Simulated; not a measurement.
# ZrTi (P-6m2): a series of runs

Runs on ZrTi. Level: PBEsol. Tasks: relaxation of cell and atoms.

Everything below comes from runs of the program. Logs are shortened: lines on timing, memory, paths and dates and some standing lists are left out, and cuts for length are marked.

**1. Starting point**

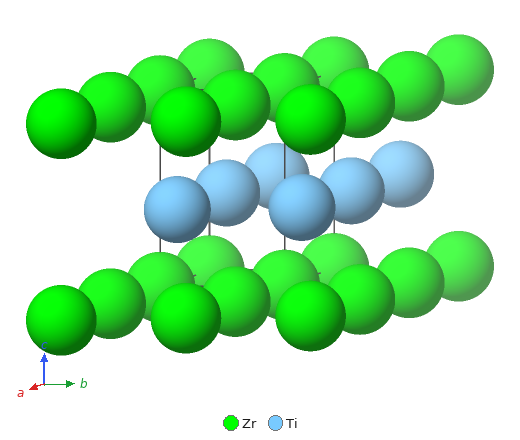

The structure, seen slightly off an axis (zirconium green, titanium blue).

The cell comes from a database or a generator and needn't be the stable form of this composition.

**2. Relaxation of cell and atoms, PBEsol**

File input.yaml:

```yaml
crystal:
  lattice:
    - [3.1089941869, 0.0, 0.0]
    - [-1.5544970934, 2.6924679461, 0.0]
    - [0.0, 0.0, 4.920467]
  atoms:
    - { symbol: Zr, position: [0.0, 0.0, 0.0] }
    - { symbol: Ti, position: [0.3333333333, 0.6666666667, 0.5] }
hamiltonian:
  xc: pbesol
  pseudopotentials: { kind: paw }
kpoints:
  mp_grid: { grid: [10, 10, 6] }
scf:
  occupations: { method: fermi_dirac, width: 0.05 }
output:
  forces: true
  stress: true
  eigenvalues: true
relax:
  f_tol: 0.01
  max_steps: 40
  cell: { stress_tol: 0.05 }
```

Potentials or basis: built-in PAW.

Started as:

```bash
$ dft run input.yaml --threads 2 --pin off --max-ram 5632MiB --backend cpu --events-out ev --progress --plain --runs-dir out
```

What it wrote:

```text
Warning: RAYON_NUM_THREADS=2 ignored (pool sized by the plan → 2); use --threads N
Engine: dft, aarch64-unknown-linux-gnu
Pseudopotentials: kind: paw
Pseudopotential: Zr, paw, valence charge 12, recommended cutoff 420 eV (normal), Zr.paw
Pseudopotential: Ti, paw, valence charge 12, recommended cutoff 420 eV (normal), Ti.paw
Functional definition: PBEsol
  exchange = pbesol_x
  correlation = pbesol_c
Crystal: 2 atoms, lattice volume = 41.189 Å³
Basis set: ecut = 420 eV, 809 PW (Γ), exchange–correlation on 48×48×72 points (8 copies of the dense FFT grid, shifted against one another)
Bands: 16, of which v1, the nominal top of the filled ones, is band 12 counted from 1 (11 counted from 0)
Symmetry: 12 space group operations
Space group: P-6m2 (ITA 187), of the structure as read, at distance tolerance 3.5e-5 Å
k-points: 56 of 600 (time reversal used)
Non-local potential: Zr, projectors of the file, l = 0: 3, l = 1: 2, l = 2: 2, l = 3: 2
Non-local potential: Ti, projectors of the file, l = 0: 3, l = 1: 2, l = 2: 3, l = 3: 1
PAW form: soft (Blöchl's): semilocal exchange-correlation on the pseudo side does not see the compensation charge
PAW frozen core: Zr, regenerated for the run's functional, and the local potential with it (the file was generated under x = pbe(κ = 0.804, μ = 0.2195149727645171), c = pbe(β = 0.06672455060314922))
PAW frozen core: Ti, regenerated for the run's functional, and the local potential with it (the file was generated under x = pbe(κ = 0.804, μ = 0.2195149727645171), c = pbe(β = 0.06672455060314922))
PAW one-centre angular grid: Zr, 590 points (default); XC on 64 Gauss nodes
PAW one-centre angular grid: Ti, 590 points (default); XC on 64 Gauss nodes
Initial density: superposition of atomic densities (neutral atoms: chi_scale 0, normalization atom), corrected by the library's trained network
Initial wavefunctions: pseudopotential atomic-orbital guess
Functional: x = pbesol(κ = 0.804, μ = 0.12345679012345678), c = pbesol(β = 0.046)
SCF iter   1: F=—  HF=-6602.367787 eV  |F-HF|=—  |Δ(HF+E_count)|=         —  Δρ=5.18e-3  dr2=7.17e-3  ethr=1.77e-3  ⟨swp⟩=4.6  Hψ=3740  notcnv=0
preconditioner: auto → none  [metal: Δε(μ)=0.038 eV  Ē_g=2.847 eV  σ=0.050 eV  W_gap=0.19  n_scr=8 (ndim 8)  ℏωp=16.4 eV  f_vac=0.000  D(μ)=1.84/eV (n_scr^D=22)  sad-step TF]
SCF iter   2: F=—  HF=-6602.365597 eV  |F-HF|=—  |Δ(HF+E_count)|=   2.19e-3  Δρ=2.52e-3  dr2=3.39e-3  ethr=2.99e-5  ⟨swp⟩=2.8  Hψ=1993  notcnv=0
SCF iter   3: F=—  HF=-6602.365161 eV  |F-HF|=—  |Δ(HF+E_count)|=   4.35e-4  Δρ=7.75e-4  dr2=4.06e-4  ethr=1.41e-5  ⟨swp⟩=2.0  Hψ=1304  notcnv=0
SCF iter   4: F=—  HF=-6602.365111 eV  |F-HF|=—  |Δ(HF+E_count)|=   5.03e-5  Δρ=4.47e-4  dr2=2.45e-4  ethr=1.69e-6  ⟨swp⟩=2.0  Hψ=1136  notcnv=0
SCF iter   5: F=—  HF=-6602.365096 eV  |F-HF|=—  |Δ(HF+E_count)|=   1.53e-5  Δρ=1.66e-4  dr2=2.93e-5  ethr=1.02e-6  ⟨swp⟩=1.0  Hψ=896  notcnv=0
SCF iter   6: F=—  HF=-6602.365084 eV  |F-HF|=—  |Δ(HF+E_count)|=   1.20e-5  Δρ=3.91e-5  dr2=1.55e-6  ethr=1.22e-7  ⟨swp⟩=1.0  Hψ=898  notcnv=0
SCF iter   7: F=-6602.365084 eV  HF=-6602.365084 eV  |F-HF|=2.65e-8  |Δ(HF+E_count)|=   8.51e-8  Δρ=5.18e-6  dr2=3.08e-8  ethr=4.17e-10  ⟨swp⟩=3.0  Hψ=3072  notcnv=0
SCF 1 converged in 7 iterations: F = -6602.365084 eV  dr2 = 3.08e-8
relax step   1: F+E_penalty+E_count = -6602.36508365 eV  Δ(F+E_penalty+E_count) = +0.000e0 eV  max|allowed force component| = 3.238e-17 eV/Å  Δτ_max = 0.0000 Å  P = -4.453 GPa  Ω = 41.189 Å³  (7 SCF iters, dr2 threshold 1.00e-7 eV, accepted)
Crystal: 2 atoms, lattice volume = 37.317 Å³
Basis set: ecut = 420 eV, 711 PW (Γ), exchange–correlation on 48×48×72 points (8 copies of the dense FFT grid, shifted against one another)
Initial density: handed on by an earlier stage of this run
Initial wavefunctions: those handed on with the density
iter 1 solved again at ethr=3.14e-4 eV; its pass at ethr=3.10e-3 eV (dr2=7.53e-2 eV) is discarded
SCF iter   1: F=—  HF=-6602.361375 eV  |F-HF|=—  |Δ(HF+E_count)|=         —  Δρ=8.84e-3  dr2=7.57e-2  ethr=3.14e-4  ⟨swp⟩=1.0  Hψ=5928  notcnv=0
preconditioner: auto → none  [metal: Δε(μ)=0.058 eV  Ē_g=3.119 eV  σ=0.050 eV  W_gap=0.26  n_scr=8 (ndim 8)  ℏωp=17.2 eV  f_vac=0.000  D(μ)=1.85/eV (n_scr^D=22)]
SCF iter   2: F=—  HF=-6602.355539 eV  |F-HF|=—  |Δ(HF+E_count)|=   5.84e-3  Δρ=2.36e-3  dr2=2.75e-3  ethr=3.14e-4  ⟨swp⟩=2.0  Hψ=1123  notcnv=0
SCF iter   3: F=—  HF=-6602.355164 eV  |F-HF|=—  |Δ(HF+E_count)|=   3.75e-4  Δρ=1.00e-3  dr2=1.05e-3  ethr=1.14e-5  ⟨swp⟩=2.0  Hψ=1078  notcnv=0
SCF iter   4: F=—  HF=-6602.355103 eV  |F-HF|=—  |Δ(HF+E_count)|=   6.06e-5  Δρ=2.80e-4  dr2=1.54e-5  ethr=4.36e-6  ⟨swp⟩=1.4  Hψ=926  notcnv=0
SCF iter   5: F=—  HF=-6602.355106 eV  |F-HF|=—  |Δ(HF+E_count)|=   3.07e-6  Δρ=4.38e-5  dr2=2.60e-7  ethr=6.40e-8  ⟨swp⟩=2.5  Hψ=1443  notcnv=0
SCF iter   6: F=-6602.355106 eV  HF=-6602.355106 eV  |F-HF|=1.32e-9  |Δ(HF+E_count)|=   1.19e-7  Δρ=5.46e-6  dr2=5.33e-9  ethr=8.33e-10  ⟨swp⟩=4.5  Hψ=3089  notcnv=0
[... 20 lines left out ...]
SCF iter   2: F=—  HF=-6602.391829 eV  |F-HF|=—  |Δ(HF+E_count)|=   1.43e-5  Δρ=8.02e-5  dr2=3.29e-6  ethr=4.17e-7  ⟨swp⟩=1.4  Hψ=924  notcnv=0
SCF iter   3: F=—  HF=-6602.391828 eV  |F-HF|=—  |Δ(HF+E_count)|=   5.87e-7  Δρ=3.94e-5  dr2=1.77e-6  ethr=1.37e-8  ⟨swp⟩=2.1  Hψ=1115  notcnv=0
iter 4 did not close the SCF: its close was put off for the readings that it lacked (scf_convergence_deferred on its scf_iter line)
SCF iter   4: F=-6602.391828 eV  HF=-6602.391828 eV  |F-HF|=1.82e-11  |Δ(HF+E_count)|=   1.10e-7  Δρ=1.03e-5  dr2=2.30e-8  ethr=7.38e-9  ⟨swp⟩=1.4  Hψ=927  notcnv=0
iter 5 did not close the SCF: its close was put off for the readings that it lacked (scf_convergence_deferred on its scf_iter line)
SCF iter   5: F=-6602.391828 eV  HF=-6602.391828 eV  |F-HF|=2.91e-11  |Δ(HF+E_count)|=   1.67e-9  Δρ=1.57e-6  dr2=4.47e-10  ethr=9.60e-11  ⟨swp⟩=2.4  Hψ=1413  notcnv=0
SCF iter   6: F=-6602.391828 eV  HF=-6602.391828 eV  |F-HF|=2.73e-12  |Δ(HF+E_count)|=  1.03e-10  Δρ=1.87e-7  dr2=4.67e-12  ethr=1.86e-12  ⟨swp⟩=1.1  Hψ=2077  notcnv=0
SCF 4 converged in 6 iterations: F = -6602.391828 eV  dr2 = 4.67e-12
relax step   4: F+E_penalty+E_count = -6602.39182825 eV  Δ(F+E_penalty+E_count) = -1.218e-4 eV  max|allowed force component| = 8.327e-17 eV/Å  Δτ_max = 0.0000 Å  P = +0.018 GPa  Ω = 39.331 Å³  energy of the carried Pulay correction = +1.446e-4 eV  (6 SCF iters, dr2 threshold 2.00e-7 eV, accepted)
Initial wavefunctions: pseudopotential atomic-orbital guess (no wavefunctions were taken with the density)
iter 1 solved again at ethr=2.29e-8 eV; its pass at ethr=3.10e-3 eV (dr2=5.50e-6 eV) is discarded
SCF iter   1: F=—  HF=-6602.391694 eV  |F-HF|=—  |Δ(HF+E_count)|=         —  Δρ=3.37e-5  dr2=5.39e-8  ethr=2.29e-8  ⟨swp⟩=3.0  Hψ=6541  notcnv=0
preconditioner: auto → none  [metal: Δε(μ)=0.042 eV  Ē_g=2.947 eV  σ=0.050 eV  W_gap=0.20  n_scr=8 (ndim 8)  ℏωp=16.7 eV  f_vac=0.000  D(μ)=1.75/eV (n_scr^D=22)]
SCF iter   2: F=—  HF=-6602.391687 eV  |F-HF|=—  |Δ(HF+E_count)|=   7.07e-6  Δρ=1.66e-5  dr2=1.35e-8  ethr=2.25e-10  ⟨swp⟩=2.6  Hψ=1561  notcnv=0
SCF iter   3: F=—  HF=-6602.391687 eV  |F-HF|=—  |Δ(HF+E_count)|=   1.43e-8  Δρ=1.64e-6  dr2=1.36e-9  ethr=5.63e-11  ⟨swp⟩=2.9  Hψ=1542  notcnv=0
SCF iter   4: F=—  HF=-6602.391687 eV  |F-HF|=—  |Δ(HF+E_count)|=  6.09e-11  Δρ=6.41e-7  dr2=3.03e-10  ethr=5.68e-12  ⟨swp⟩=2.0  Hψ=1129  notcnv=0
SCF iter   5: F=—  HF=-6602.391687 eV  |F-HF|=—  |Δ(HF+E_count)|=  6.37e-12  Δρ=2.09e-7  dr2=2.41e-11  ethr=1.26e-12  ⟨swp⟩=1.0  Hψ=897  notcnv=0
SCF iter   6: F=-6602.391687 eV  HF=-6602.391687 eV  |F-HF|=1.82e-12  |Δ(HF+E_count)|=  1.82e-12  Δρ=3.48e-8  dr2=6.55e-13  ethr=1.00e-12  ⟨swp⟩=4.6  Hψ=3207  notcnv=0
SCF 5 converged in 6 iterations: F = -6602.391687 eV  dr2 = 6.55e-13
relax step   5: F+E_penalty+E_count = -6602.39168692 eV  Δ(F+E_penalty+E_count) = +1.413e-4 eV  max|allowed force component| = 8.327e-17 eV/Å  Δτ_max = 0.0000 Å  P = +0.019 GPa  Ω = 39.331 Å³  stress off target by 2.96e-2 GPa  SCF on the basis re-selected at this cell (its energy is not comparable with the rows above)  (6 SCF iters)
basis re-selected at this cell: Δ(F+E_penalty+E_count) = +1.413e-4 eV, ΔP = +0.001 GPa vs the last step (what re-selecting the basis moved, of the pressure what is left beyond the Pulay correction that the steps carried, after the strain that the cell walked since its last selection, with what the two solves' SCF thresholds leave and, on support functions, any second-order correction that the steps lacked; it is no measure of the basis error at this ecutwfc). This SCF's stress stands 2.96e-2 GPa from its target on what of the cell is left free (relax.cell.stress_tol is 5.00e-2 GPa) and its largest allowed force component is 8.33e-17 eV/Å (relax.f_tol is 1.00e-2 eV/Å): within both
SCF converged after 6 iterations
Free energy (F): -6602.391687 eV
Harris-Foulkes:  -6602.391687 eV  (|F-HF|=1.82e-12)
Internal energy: -6602.376721 eV  (E = F + TS)
E sigma→0 (E₀):  -6602.384204 eV
Entropy (-TS):   -0.014966 eV (-7.483 meV/atom)
Fermi energy:    14.082037 eV
--- Per-component energies (eV) ---
  E_band       = -241.353305
  E_kinetic    = 606.467955
  E_local      = -1429.911558  (includes V_loc(G=0)·N_el)
  E_nonlocal   = 92.114289
  E_hartree    = 527.250814
  E_xc         = -257.391196
  E_vxc        = -312.162643  (∫ρ·V_xc dr)
  E_paw        = -3922.809853  (= ΣΔE_a)
  E_vpaw       = -252.363117  (= ΣTr[D̂ρ^β])
  E_aug_tail   = 0.000147  (compensation charges beyond the density's cutoff)
  E_ewald      = -2218.402423
  E_core_change = 0.305105  (= ΣΔE_core)
  E_smearing   = -0.014966  (= −TS)
  E_closure    = 0.000000  (closes the sum)
  Σ components = -6602.391687   (vs F -6602.391687, Δ=0.00e0)
--- Forces (eV/Å), atoms counted from 1 ---
  atom   1  Zr     0.00000000     0.00000000    -0.00000000
  atom   2  Ti     0.00000000    -0.00000000     0.00000000
  max |Σ_I F_I| component: 8.15e-17 eV/Å
--- Stress (GPa, compression-positive) ---
        0.013555       0.000000      -0.000000
        0.000000       0.013555       0.000000
       -0.000000       0.000000       0.029558
  P = ⅓ Tr σ = 0.0189 GPa (0.189 kbar)
--- Band table (eV; the first three rows and the last of 56) ---
  k-point 0: bands = ["-42.5429", "-34.2452", "-18.9938", "-18.6980", "-18.6980", "-12.3721", "-11.7396", "-11.7396", "8.1935", "11.1528", "14.8719", "14.8719", "15.0359", "15.3095", "15.6337", "15.6337"]
  k-point 1: bands = ["-42.5428", "-34.2457", "-18.9876", "-18.6979", "-18.6979", "-12.3859", "-11.7398", "-11.7398", "8.4373", "11.1111", "14.7790", "14.7790", "14.8265", "14.9518", "15.3541", "15.3541"]
  k-point 2: bands = ["-42.5426", "-34.2467", "-18.9753", "-18.6977", "-18.6977", "-12.4135", "-11.7403", "-11.7403", "9.1118", "10.8115", "14.2469", "14.5294", "14.6997", "14.6997", "15.0390", "15.0390"]
  k-point 55: bands = ["-42.4934", "-34.0634", "-18.9497", "-18.9276", "-18.8872", "-12.6209", "-12.4112", "-12.1952", "12.1071", "12.7780", "12.9604", "13.4121", "13.9477", "14.1665", "15.8791", "15.9899"]
--- Relaxed structure (4 steps of the walk, 3 accepted, 1 SCFs on fresh bases) ---
  F+E_penalty+E_count = -6602.39168692 eV   max|allowed force component| = 8.327e-17 eV/Å   (the final SCF, on the basis selected at the relaxed cell)
  cell:  # Å, volume = 39.3310 Å³
    - [3.0608926322759658, -2.8420910860998094e-11, 1.7444040193863335e-18]
    - [-1.5304463161133697, 2.650810777821817, -8.722020096791389e-19]
    - [2.7607907561172052e-18, 1.4634793943231479e-33, 4.847393239239864]
  atoms:
    - { symbol: Zr, position: [3.0814879110195774e-33, -3.7007434155248937e-17, -5.708092007455225e-35] }
    - { symbol: Ti, position: [0.3333333333333333, 0.6666666666666666, 0.5] }
```

Wall time 12 s (2 threads of Arm Neoverse V1, shared host); peak memory 0.37 GiB.

What came out:

```yaml
Free_energy: -6602.3917 eV
Relaxed_volume: 19.67 Å³/atom
Relaxed_cell: a = 3.061 Å, b = 3.061 Å, c = 4.847 Å, α = 90.00°, β = 90.00°, γ = 120.00°
Space_group_after_relaxing_to_0.05_Å: P-6m2 (No. 187)
Energy_gained_by_relaxing: 13.3 meV/atom
Ionic_steps: 4
Pressure_after_relaxing: 0.0 GPa
Band_gap_on_the_k_mesh: none (metal or under the smearing width)
```

The path:
| step | energy change (eV) | largest force (eV/Å) | volume (Å³) |
| --- | --- | --- | --- |
| 1 | 0.0000 | 0.0000 | 41.19 |
| 2 | -0.0266 | 0.0000 | 39.45 |
| 3 | -0.0267 | 0.0000 | 39.33 |
| 4 | -0.0266 | 0.0000 | 39.33 |

Final structure:
```
Zr Ti
1.0
     3.06089    0.00000    0.00000
    -1.53045    2.65081    0.00000
     0.00000    0.00000    4.84739
Zr Ti
1 1
Direct
  0.00000 0.00000 0.00000
  0.33333 0.66667 0.50000
```

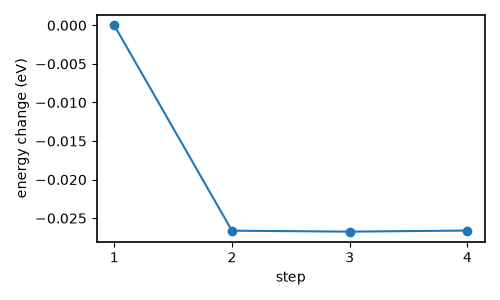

Energy along the run.

Caveat: the plane-wave basis is chosen anew once the cell has moved, so the energies of steps on either side of that aren't comparable; the PAW data sets come from PBE, with cores solved anew for the run's functional, which leaves a small shift of forces and pressure.

**3. Relaxation of cell and atoms, PBEsol, target pressure 2 GPa, at which the enthalpy is minimised**

input.yaml, as its differences from that of step 2:

```diff
@@ -22,2 +22,2 @@
   max_steps: 40
-  cell: { stress_tol: 0.05 }
+  cell: { stress_tol: 0.05, p_target: 2.0 }
```

Potentials or basis: built-in PAW.

Started as:

```bash
$ dft run input.yaml --threads 2 --pin off --max-ram 5632MiB --backend cpu --events-out ev --progress --plain --runs-dir out
```

What it wrote:

```text
Warning: RAYON_NUM_THREADS=2 ignored (pool sized by the plan → 2); use --threads N
[... 7 set-up lines as earlier in the session ...]
Crystal: 2 atoms, lattice volume = 41.189 Å³
Basis set: ecut = 420 eV, 809 PW (Γ), exchange–correlation on 48×48×72 points (8 copies of the dense FFT grid, shifted against one another)
Bands: 16, of which v1, the nominal top of the filled ones, is band 12 counted from 1 (11 counted from 0)
[... 2 set-up lines as earlier in the session ...]
k-points: 56 of 600 (time reversal used)
[... 7 set-up lines as earlier in the session ...]
[... 92 lines left out ...]
  E_xc         = -257.774585
  E_vxc        = -312.676049  (∫ρ·V_xc dr)
  E_paw        = -3922.923389  (= ΣΔE_a)
  E_vpaw       = -252.529825  (= ΣTr[D̂ρ^β])
  E_aug_tail   = 0.000145  (compensation charges beyond the density's cutoff)
  E_ewald      = -2232.091376
  E_core_change = 0.305105  (= ΣΔE_core)
  E_smearing   = -0.014607  (= −TS)
  E_closure    = 0.000000  (closes the sum)
  Σ components = -6602.387228   (vs F -6602.387228, Δ=0.00e0)
--- Forces (eV/Å), atoms counted from 1 ---
  atom   1  Zr     0.00000000    -0.00000000     0.00000000
  atom   2  Ti    -0.00000000    -0.00000000    -0.00000000
  max |Σ_I F_I| component: 8.85e-17 eV/Å
--- Stress (GPa, compression-positive) ---
        1.997046      -0.000000       0.000000
       -0.000000       1.997046       0.000000
        0.000000       0.000000       2.012989
  P = ⅓ Tr σ = 2.0024 GPa (20.024 kbar)
--- Band table (eV; the first three rows and the last of 56) ---
  k-point 0: bands = ["-42.2015", "-33.9073", "-18.6623", "-18.3470", "-18.3470", "-12.0375", "-11.3713", "-11.3713", "8.4663", "11.4082", "15.1866", "15.1866", "15.3376", "15.6678", "15.9549", "15.9549"]
  k-point 1: bands = ["-42.2014", "-33.9079", "-18.6555", "-18.3469", "-18.3469", "-12.0528", "-11.3716", "-11.3716", "8.7145", "11.3733", "15.0927", "15.0927", "15.1503", "15.2736", "15.6778", "15.6778"]
  k-point 2: bands = ["-42.2012", "-33.9091", "-18.6417", "-18.3467", "-18.3467", "-12.0833", "-11.3721", "-11.3721", "9.3993", "11.0932", "14.5638", "14.8222", "15.0128", "15.0128", "15.3570", "15.3570"]
  k-point 55: bands = ["-42.1474", "-33.7104", "-18.6170", "-18.5903", "-18.5498", "-12.3082", "-12.0856", "-11.8491", "12.3677", "13.0614", "13.2342", "13.7072", "14.2596", "14.4946", "16.2145", "16.3239"]
--- Relaxed structure (5 steps of the walk, 4 accepted, 1 SCFs on fresh bases) ---
  F+E_penalty+E_count = -6602.38722784 eV   max|allowed force component| = 6.274e-17 eV/Å   (the final SCF, on the basis selected at the relaxed cell)
  cell:  # Å, volume = 38.6136 Å³
    - [3.040274282557555, -2.8229464780357934e-11, 2.402403310213055e-18]
    - [-1.52013714125433, 2.632954763181466, -1.2012016550872102e-18]
    - [3.802177005780373e-18, -1.5092131253957461e-33, 4.823745144773458]
  atoms:
    - { symbol: Zr, position: [3.0814879110195774e-33, -3.700743415524894e-17, 1.4474090447475745e-35] }
    - { symbol: Ti, position: [0.33333333333333337, 0.6666666666666669, 0.5] }
```

It took 14 s on 2 threads of Arm Neoverse V1, shared host; peak memory 0.38 GiB.

Results:

| Property | Result |
| --- | --- |
| Free energy | -6602.3872 eV |
| Relaxed volume | 19.31 Å³/atom |
| Relaxed cell | a = 3.040 Å, b = 3.040 Å, c = 4.824 Å, α = 90.00°, β = 90.00°, γ = 120.00° |
| Space group after relaxing (to 0.05 Å) | P-6m2 (No. 187) |
| Energy change on relaxing (the enthalpy is what falls) | -11.1 meV/atom |
| Ionic steps | 5 |
| Pressure after relaxing | 2.0 GPa |
| Band gap on the k mesh | none (metal or under the smearing width) |

Step by step:
```tsv
step	energy change (eV)	largest force (eV/Å)	volume (Å³)
1	0.0000	0.0000	41.19
2	-0.0248	0.0000	38.85
3	-0.0221	0.0000	38.60
4	-0.0223	0.0000	38.61
5	-0.0221	0.0000	38.61
```

Final structure:
```cif
data_structure
_symmetry_space_group_name_H-M 'P 1'
_symmetry_Int_Tables_number 1
_cell_length_a 3.0403
_cell_length_b 3.0403
_cell_length_c 4.8237
_cell_angle_alpha 90.000
_cell_angle_beta 90.000
_cell_angle_gamma 120.000
_cell_volume 38.61
loop_
_atom_site_label
_atom_site_type_symbol
_atom_site_fract_x
_atom_site_fract_y
_atom_site_fract_z
_atom_site_occupancy
Zr1 Zr 0.00000 0.00000 0.00000 1
Ti1 Ti 0.33333 0.66667 0.50000 1
```

Caveat: the plane-wave basis is chosen anew once the cell has moved, so the energies of steps on either side of that aren't comparable; the PAW data sets come from PBE, with cores solved anew for the run's functional, which leaves a small shift of forces and pressure.
